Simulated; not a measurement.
Run report: Ba2CaMoO6, molecular dynamics (part 2 of 2)

Ba2CaMoO6 (10 atoms in the cell); DFT, PBE, plane waves, PAW, no spin polarisation; cutoff 420 eV, 3×2×4 k-mesh, Gaussian smearing of 0.1 eV. The structure derives from an entry of the Crystallography Open Database. Some settings of this run were made unusual or wrong on purpose.

Geometry of the input (Å; fractional positions):
```
0.0000  4.1703  4.1703
4.1703  0.0000  4.1703
4.1703  4.1703  0.0000
Ba 0.2500  0.2500  0.2500
Ba 0.7500  0.7500  0.7500
Ca 0.0000  0.0000  0.0000
Mo 0.5000  0.5000  0.5000
O  0.7281  0.2719  0.2719
O  0.2719  0.7281  0.2719
O  0.2719  0.7281  0.7281
O  0.7281  0.2719  0.7281
O  0.2719  0.2719  0.7281
O  0.7281  0.7281  0.2719
```

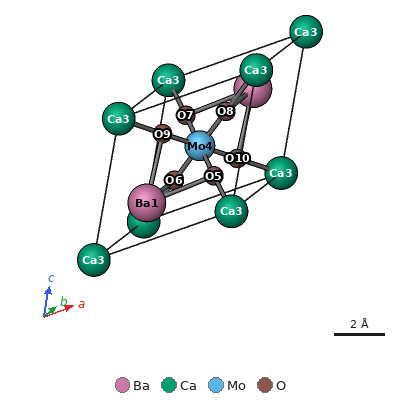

Figure 1. The geometry at step 3 of the log (ball-and-stick view of the cell of the calculation, seen slightly off an axis; atoms are numbered from 1 in the order of the input).

### Output, continued
```
md step     6: t =     6.00 fs  T =   293.6 K  F+E_penalty+E_count = -22088.51601936 eV  E_kin = 0.341524 eV  conserved = -22088.17448302 eV  (6 SCF iters)
iter 1 solved again at ethr=9.03e-7 eV; its pass at ethr=3.10e-3 eV (dr2=7.22e-4 eV) is discarded
SCF iter   1: F=—  HF=-22088.506567 eV  |F-HF|=—  |Δ(HF+E_count)|=         —  Δρ=7.50e-4  dr2=7.51e-4  ethr=9.03e-7  ⟨swp⟩=2.0  Hψ=2999  notcnv=0
preconditioner: auto → Resta (q_TF=auto, 2.471 Å⁻¹)  ε∞=4.3  [insulator: Δε(μ)=2.157 eV  Ē_g=14.186 eV  σ=0.100 eV  W_gap=1.00  n_scr=26 (ndim 8)  ℏωp=25.8 eV  f_vac=0.000  D(μ)=0.00/eV (n_scr^D=0)  ε∞_Penn≈4.3]
SCF iter   2: F=—  HF=-22088.506437 eV  |F-HF|=—  |Δ(HF+E_count)|=   1.30e-4  Δρ=3.56e-4  dr2=1.72e-4  ethr=9.03e-7  ⟨swp⟩=2.4  Hψ=1158  notcnv=0
SCF iter   3: F=—  HF=-22088.506405 eV  |F-HF|=—  |Δ(HF+E_count)|=   3.21e-5  Δρ=7.91e-5  dr2=1.08e-5  ethr=2.15e-7  ⟨swp⟩=2.4  Hψ=1086  notcnv=0
SCF iter   4: F=—  HF=-22088.506441 eV  |F-HF|=—  |Δ(HF+E_count)|=   3.55e-5  Δρ=1.86e-5  dr2=4.29e-7  ethr=1.35e-8  ⟨swp⟩=2.1  Hψ=1159  notcnv=0
iter 5 did not close the SCF: its close was put off for the readings that it lacked (scf_convergence_deferred on its scf_iter line)
SCF iter   5: F=-22088.506441 eV  HF=-22088.506441 eV  |F-HF|=6.40e-9  |Δ(HF+E_count)|=   2.13e-7  Δρ=5.54e-6  dr2=3.42e-8  ethr=5.36e-10  ⟨swp⟩=2.0  Hψ=1238  notcnv=0
SCF iter   6: F=-22088.506441 eV  HF=-22088.506441 eV  |F-HF|=8.51e-10  |Δ(HF+E_count)|=   1.51e-8  Δρ=1.16e-6  dr2=1.56e-9  ethr=4.27e-11  ⟨swp⟩=3.4  Hψ=2234  notcnv=0
SCF 8 converged in 6 iterations: F = -22088.506441 eV  dr2 = 1.56e-9
md step     7: t =     7.00 fs  T =   285.3 K  F+E_penalty+E_count = -22088.50644077 eV  E_kin = 0.331955 eV  conserved = -22088.17447195 eV  (6 SCF iters)
iter 1 solved again at ethr=8.53e-7 eV; its pass at ethr=3.10e-3 eV (dr2=6.82e-4 eV) is discarded
SCF iter   1: F=—  HF=-22088.494530 eV  |F-HF|=—  |Δ(HF+E_count)|=         —  Δρ=7.36e-4  dr2=7.11e-4  ethr=8.53e-7  ⟨swp⟩=2.0  Hψ=3008  notcnv=0
preconditioner: auto → Resta (q_TF=auto, 2.471 Å⁻¹)  ε∞=4.3  [insulator: Δε(μ)=2.138 eV  Ē_g=14.176 eV  σ=0.100 eV  W_gap=1.00  n_scr=26 (ndim 8)  ℏωp=25.8 eV  f_vac=0.000  D(μ)=0.00/eV (n_scr^D=0)  ε∞_Penn≈4.3]
SCF iter   2: F=—  HF=-22088.494406 eV  |F-HF|=—  |Δ(HF+E_count)|=   1.25e-4  Δρ=3.46e-4  dr2=1.59e-4  ethr=8.53e-7  ⟨swp⟩=2.5  Hψ=1158  notcnv=0
SCF iter   3: F=—  HF=-22088.494379 eV  |F-HF|=—  |Δ(HF+E_count)|=   2.67e-5  Δρ=7.90e-5  dr2=1.04e-5  ethr=1.99e-7  ⟨swp⟩=2.3  Hψ=1088  notcnv=0
SCF iter   4: F=—  HF=-22088.494412 eV  |F-HF|=—  |Δ(HF+E_count)|=   3.33e-5  Δρ=1.79e-5  dr2=3.91e-7  ethr=1.29e-8  ⟨swp⟩=2.1  Hψ=1158  notcnv=0
iter 5 did not close the SCF: its close was put off for the readings that it lacked (scf_convergence_deferred on its scf_iter line)
SCF iter   5: F=-22088.494412 eV  HF=-22088.494412 eV  |F-HF|=7.46e-9  |Δ(HF+E_count)|=   2.02e-7  Δρ=5.30e-6  dr2=3.09e-8  ethr=4.89e-10  ⟨swp⟩=2.0  Hψ=1246  notcnv=0
SCF iter   6: F=-22088.494412 eV  HF=-22088.494412 eV  |F-HF|=7.75e-10  |Δ(HF+E_count)|=   1.52e-8  Δρ=1.10e-6  dr2=1.40e-9  ethr=3.86e-11  ⟨swp⟩=3.4  Hψ=2136  notcnv=0
SCF 9 converged in 6 iterations: F = -22088.494412 eV  dr2 = 1.40e-9
md step     8: t =     8.00 fs  T =   275.0 K  F+E_penalty+E_count = -22088.49441235 eV  E_kin = 0.319950 eV  conserved = -22088.17444941 eV  (6 SCF iters)
```

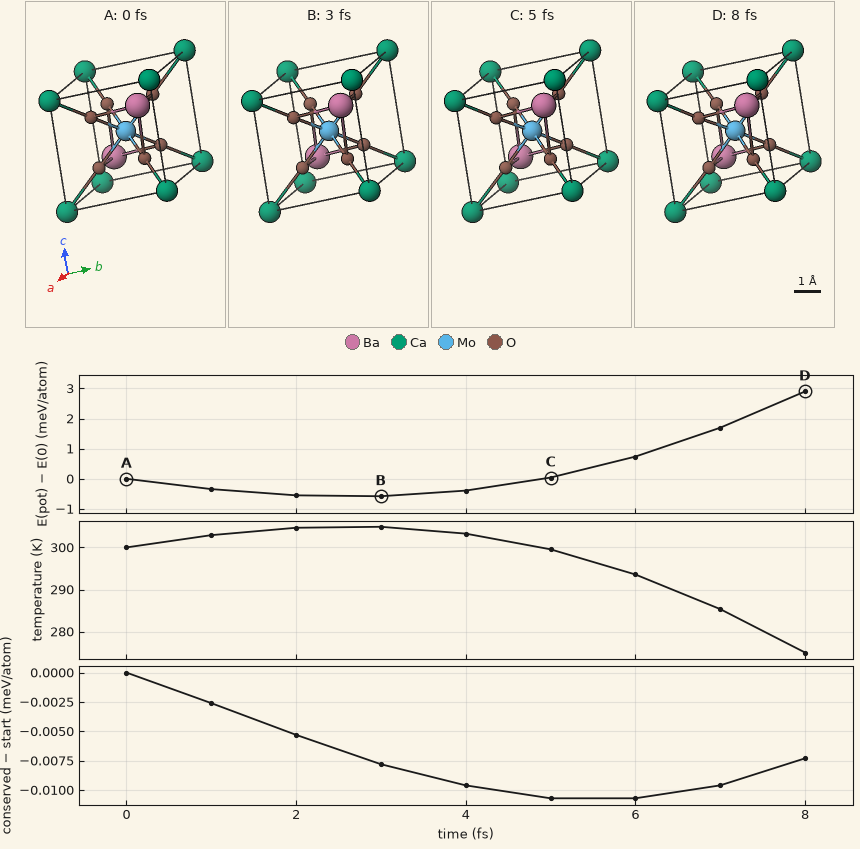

Figure 2. Frames of the molecular dynamics (ball-and-stick, reduced simulation cell, seen slightly off an axis) above the curves, on which the letters mark them. The trajectory kept here has 9 frames over 8 fs. The temperature starts at 300 K, ranges from 275 to 305 K and averages 291 K over the second half. The potential energy ends 2.9 meV/atom above its first value. The conserved quantity stays within 0.011 meV/atom. With the common drift removed, the root-mean-square displacement is 0.04 Å, and O7 has moved furthest (0.07 Å).

```
SCF converged after 6 iterations
Free energy (F): -22088.494412 eV
Harris-Foulkes:  -22088.494412 eV  (|F-HF|=7.75e-10)
Internal energy: -22088.494412 eV  (E = F + TS)
E sigma→0 (E₀):  -22088.494412 eV
Fermi energy:    10.416827 eV
--- Per-component energies (eV) ---
  E_band       = -266.246430
  E_kinetic    = 2114.619682
  E_local      = -4615.224505  (includes V_loc(G=0)·N_el)
  E_nonlocal   = 602.550790
  E_hartree    = 1684.013995
  E_xc         = -1106.736836
  E_vxc        = -1245.743235  (∫ρ·V_xc dr)
  E_paw        = -15456.876645  (= ΣΔE_a)
  E_vpaw       = -490.491205  (= ΣTr[D̂ρ^β])
  E_aug_tail   = 0.014532  (compensation charges beyond the density's cutoff)
  E_ewald      = -5310.855426
  E_smearing   = -0.000000  (= −TS)
  E_closure    = -0.000000  (closes the sum)
  Σ components = -22088.494412   (vs F -22088.494412, Δ=0.00e0)
--- Forces (eV/Å), atoms counted from 1 ---
  atom   1  Ba     0.00120576     0.07508122    -0.06045030
  atom   2  Ba     0.03292419     0.04698558    -0.01081097
  atom   3  Ca     0.62899929    -0.16746606     0.18779365
  atom   4  Mo    -0.25148406     0.51217311     0.02561353
  atom   5  O     -0.71625326     0.11982603    -0.00222898
  atom   6  O      0.33306654    -0.57420811     0.09938453
  atom   7  O     -0.63024660     0.01295166    -0.00518191
  atom   8  O      0.14117622    -0.22362092    -0.06539261
  atom   9  O      0.25025355     0.16491816     0.16927068
  atom  10  O      0.21035487     0.03335696    -0.33800046
  max |Σ_I F_I| component: 3.49e-6 eV/Å
--- MD trajectory: 8 steps, t = 0.0 → 8.0 fs ---
  final state: T = 275.0 K   F+E_penalty+E_count = -22088.49441235 eV   E_kin = 0.319950 eV
  conserved energy: peak-to-peak 1.075e-4 eV (1.075e-5 eV/atom) over 8.0 fs
```

### Trajectory as extended XYZ (Å, eV, eV/Å), 9 frames, from step=0 to step=8
```
10
Lattice="0.0000 4.1703 4.1703 4.1703 0.0000 4.1703 4.1703 4.1703 0.0000" Properties=species:S:1:pos:R:3:forces:R:3 step=0 time_fs=0.0 energy=-22088.52338 temperature=300.0
Ba    2.0852    2.0852    2.0852    0.0007   0.0053   0.0000
Ba    6.2555    6.2555    6.2555   -0.0007  -0.0053   0.0000
Ca    0.0000    0.0000    0.0000    0.0000   0.0000   0.0000
Mo    4.1703    4.1703    4.1703    0.0000   0.0000   0.0000
O     2.2675    4.1703    4.1703   -0.6913  -0.0002   0.0017
O     4.1703    2.2675    4.1703   -0.0003  -0.6865   0.0000
O     6.0732    4.1703    4.1703    0.6913   0.0002  -0.0017
O     4.1703    6.0732    4.1703    0.0003   0.6865   0.0000
O     4.1703    4.1703    2.2675    0.0014   0.0004  -0.6918
O     4.1703    4.1703    6.0732   -0.0014  -0.0004   0.6918
10
Lattice="0.0000 4.1703 4.1703 4.1703 0.0000 4.1703 4.1703 4.1703 0.0000" Properties=species:S:1:pos:R:3:forces:R:3 step=1 time_fs=1.0 energy=-22088.52680 temperature=302.9
Ba    2.0868    2.0842    2.0866    0.0017   0.0137  -0.0065
Ba    6.2553    6.2548    6.2549    0.0038   0.0012  -0.0024
Ca   -0.0045    0.0026   -0.0021    0.0774  -0.0205   0.0216
Mo    4.1717    4.1703    4.1698   -0.0134   0.0781   0.0080
O     2.2708    4.1661    4.1692   -0.7529   0.0158   0.0012
O     4.1691    2.2710    4.1702    0.0449  -0.7251   0.0129
O     6.0776    4.1776    4.1731    0.5587   0.0045  -0.0015
O     4.1624    6.0765    4.1693    0.0183   0.6055  -0.0093
O     4.1680    4.1663    2.2648    0.0349   0.0220  -0.6187
O     4.1645    4.1719    6.0765    0.0265   0.0049   0.5946
10
Lattice="0.0000 4.1703 4.1703 4.1703 0.0000 4.1703 4.1703 4.1703 0.0000" Properties=species:S:1:pos:R:3:forces:R:3 step=2 time_fs=2.0 energy=-22088.52887 temperature=304.7
Ba    2.0885    2.0833    2.0880    0.0026   0.0223  -0.0133
Ba    6.2551    6.2542    6.2543    0.0084   0.0078  -0.0045
Ca   -0.0090    0.0051   -0.0042    0.1554  -0.0412   0.0439
Mo    4.1731    4.1703    4.1693   -0.0298   0.1549   0.0147
O     2.2737    4.1619    4.1682   -0.7962   0.0318   0.0007
O     4.1679    2.2741    4.1702    0.0899  -0.7475   0.0259
O     6.0823    4.1849    4.1759    0.4106   0.0082  -0.0015
O     4.1545    6.0802    4.1682    0.0364   0.5100  -0.0183
O     4.1656    4.1623    2.2616    0.0682   0.0437  -0.5308
O     4.1588    4.1736    6.0803    0.0545   0.0101   0.4832
10
Lattice="0.0000 4.1703 4.1703 4.1703 0.0000 4.1703 4.1703 4.1703 0.0000" Properties=species:S:1:pos:R:3:forces:R:3 step=3 time_fs=3.0 energy=-22088.52917 temperature=304.9
Ba    2.0901    2.0823    2.0894    0.0033   0.0309  -0.0204
Ba    6.2550    6.2535    6.2537    0.0128   0.0144  -0.0063
Ca   -0.0135    0.0076   -0.0063    0.2339  -0.0621   0.0668
Mo    4.1745    4.1703    4.1688   -0.0507   0.2289   0.0201
O     2.2761    4.1577    4.1671   -0.8213   0.0478   0.0003
O     4.1668    2.2768    4.1701    0.1342  -0.7537   0.0389
O     6.0873    4.1922    4.1787    0.2497   0.0112  -0.0016
O     4.1466    6.0841    4.1671    0.0546   0.4022  -0.0270
O     4.1633    4.1583    2.2582    0.1012   0.0653  -0.4305
O     4.1530    4.1752    6.0843    0.0823   0.0151   0.3598
10
Lattice="0.0000 4.1703 4.1703 4.1703 0.0000 4.1703 4.1703 4.1703 0.0000" Properties=species:S:1:pos:R:3:forces:R:3 step=4 time_fs=4.0 energy=-22088.52730 temperature=303.3
Ba    2.0918    2.0814    2.0908    0.0037   0.0396  -0.0278
Ba    6.2548    6.2528    6.2531    0.0172   0.0209  -0.0079
Ca   -0.0179    0.0102   -0.0084    0.3129  -0.0830   0.0902
Mo    4.1759    4.1704    4.1683   -0.0773   0.2986   0.0241
O     2.2780    4.1536    4.1660   -0.8290   0.0635  -0.0001
O     4.1657    2.2790    4.1700    0.1774  -0.7444   0.0517
O     6.0924    4.1995    4.1814    0.0791   0.0134  -0.0019
O     4.1387    6.0884    4.1660    0.0728   0.2849  -0.0355
O     4.1611    4.1543    2.2545    0.1335   0.0866  -0.3200
O     4.1473    4.1768    6.0885    0.1098   0.0198   0.2272
10
Lattice="0.0000 4.1703 4.1703 4.1703 0.0000 4.1703 4.1703 4.1703 0.0000" Properties=species:S:1:pos:R:3:forces:R:3 step=5 time_fs=5.0 energy=-22088.52297 temperature=299.6
Ba    2.0934    2.0805    2.0923    0.0038   0.0484  -0.0355
Ba    6.2546    6.2522    6.2526    0.0214   0.0275  -0.0091
Ca   -0.0223    0.0127   -0.0105    0.3924  -0.1040   0.1141
Mo    4.1772    4.1704    4.1678   -0.1104   0.3627   0.0265
O     2.2794    4.1494    4.1649   -0.8207   0.0788  -0.0005
O     4.1647    2.2807    4.1700    0.2192  -0.7203   0.0643
O     6.0976    4.2068    4.1842   -0.0976   0.0147  -0.0024
O     4.1309    6.0928    4.1649    0.0906   0.1608  -0.0435
O     4.1589    4.1504    2.2507    0.1648   0.1074  -0.2021
O     4.1417    4.1785    6.0929    0.1365   0.0240   0.0882
10
Lattice="0.0000 4.1703 4.1703 4.1703 0.0000 4.1703 4.1703 4.1703 0.0000" Properties=species:S:1:pos:R:3:forces:R:3 step=6 time_fs=6.0 energy=-22088.51602 temperature=293.6
Ba    2.0951    2.0795    2.0937    0.0034   0.0573  -0.0436
Ba    6.2544    6.2515    6.2520    0.0255   0.0340  -0.0100
Ca   -0.0265    0.0152   -0.0125    0.4719  -0.1250   0.1385
Mo    4.1786    4.1706    4.1673   -0.1505   0.4201   0.0275
O     2.2803    4.1454    4.1638   -0.7978   0.0934  -0.0010
O     4.1639    2.2820    4.1700    0.2593  -0.6828   0.0765
O     6.1027    4.2141    4.1870   -0.2772   0.0150  -0.0031
O     4.1231    6.0973    4.1638    0.1081   0.0328  -0.0512
O     4.1569    4.1466    2.2467    0.1949   0.1275  -0.0794
O     4.1361    4.1801    6.0973    0.1624   0.0277  -0.0542
10
Lattice="0.0000 4.1703 4.1703 4.1703 0.0000 4.1703 4.1703 4.1703 0.0000" Properties=species:S:1:pos:R:3:forces:R:3 step=7 time_fs=7.0 energy=-22088.50644 temperature=285.3
Ba    2.0967    2.0786    2.0951    0.0026   0.0662  -0.0519
Ba    6.2542    6.2508    6.2514    0.0293   0.0405  -0.0106
Ca   -0.0306    0.0176   -0.0146    0.5510  -0.1461   0.1631
Mo    4.1799    4.1707    4.1668   -0.1976   0.4700   0.0272
O     2.2807    4.1413    4.1628   -0.7623   0.1071  -0.0016
O     4.1632    2.2829    4.1701    0.2973  -0.6335   0.0882
O     6.1076    4.2214    4.1897   -0.4559   0.0145  -0.0041
O     4.1154    6.1018    4.1626    0.1250  -0.0962  -0.0585
O     4.1550    4.1428    2.2426    0.2235   0.1467   0.0453
O     4.1307    4.1818    6.1017    0.1871   0.0309  -0.1972
10
Lattice="0.0000 4.1703 4.1703 4.1703 0.0000 4.1703 4.1703 4.1703 0.0000" Properties=species:S:1:pos:R:3:forces:R:3 step=8 time_fs=8.0 energy=-22088.49441 temperature=275.0
Ba    2.0984    2.0777    2.0965    0.0012   0.0751  -0.0604
Ba    6.2541    6.2502    6.2508    0.0329   0.0470  -0.0108
Ca   -0.0346    0.0200   -0.0165    0.6290  -0.1675   0.1878
Mo    4.1813    4.1709    4.1663   -0.2515   0.5122   0.0256
O     2.2807    4.1374    4.1617   -0.7163   0.1198  -0.0022
O     4.1627    2.2835    4.1702    0.3331  -0.5742   0.0994
O     6.1123    4.2287    4.1925   -0.6302   0.0130  -0.0052
O     4.1078    6.1062    4.1614    0.1412  -0.2236  -0.0654
O     4.1532    4.1391    2.2386    0.2503   0.1649   0.1693
O     4.1254    4.1835    6.1060    0.2104   0.0334  -0.3380
```

### What the run reported

```csv
quantity,value
outcome,finished
mean temperature over the second half,291 K
trajectory,"8 steps, 8 fs"
ensemble,nvt_nose_hoover
temperature in the input,300.0 K
time step,1.0 fs
space group of the start (tolerance 0.01 Å),Fm-3m (225)
electrons treated,80
potential energy (free energy of the electrons) (last step),−22088.4944 eV
Fermi energy (last step),10.417 eV
largest force (length of the vector) (last step),0.726 eV/Å
hardware,"2 threads of Arm Neoverse V1, 24 GiB of memory available, shared host"
wall time,44 s (CPU time 87 s)
peak memory,0.43 GiB
```

### Notes

The input was spoiled on purpose: a mesh that breaks the symmetry (`kpoints.mp_grid.grid`). The run converged; whether the setting changed the result can't be told without a sound run beside it. So short a trajectory is not equilibrated.
